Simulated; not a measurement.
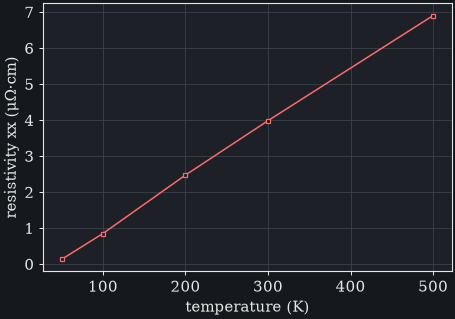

The figure shows the resistivity xx against temperature.

Calculation: plane-wave density functional theory, PAW datasets, Methfessel-Paxton smearing 0.2 eV: resistivity and Hall coefficient from the Boltzmann equation with scattering by harmonic phonons alone, displaced supercell. Level: PBEsol, no spin polarisation.

Q: For which of these solids was it computed?
A. LiHg, Pm-3m (No. 221), 17.2 Å³/atom
B. ZrOs, Pm-3m (No. 221), 17.1 Å³/atom
C. Tc, P6_3/mmc (No. 194), 14.0 Å³/atom

A: B, ZrOs: resistivity xx from 0.133 μΩ·cm to 6.906 μΩ·cm. The others give: LiHg, resistivity xx from 1.0 μΩ·cm to 15.0 μΩ·cm; Tc, resistivity xx from 0.4 μΩ·cm to 25.1 μΩ·cm.

For LiHg, limits of the calculation: no spin-orbit coupling, which matters for these elements; not converged in the fine mesh; small supercell, couplings not converged in it.

For Tc, limits of the calculation: not converged in the fine mesh; small supercell, couplings not converged in it.

For ZrOs, limits of the calculation: no spin-orbit coupling, which matters for these elements; not converged in the fine mesh; small supercell, couplings not converged in it.

Timing: 3 timed runs behind this (PBEsol phonon) took 16 s to 2.7 min of wall time each, on 8 threads of Intel Xeon 6975P-C (Granite Rapids) or Intel Xeon at 2.7 GHz. Launch command: `dft run input.yaml --threads 8 --pin off --max-ram 15360MiB --backend cpu --events-out ev --progress --plain --runs-dir out`. The hosts were shared, and the program was a development build.
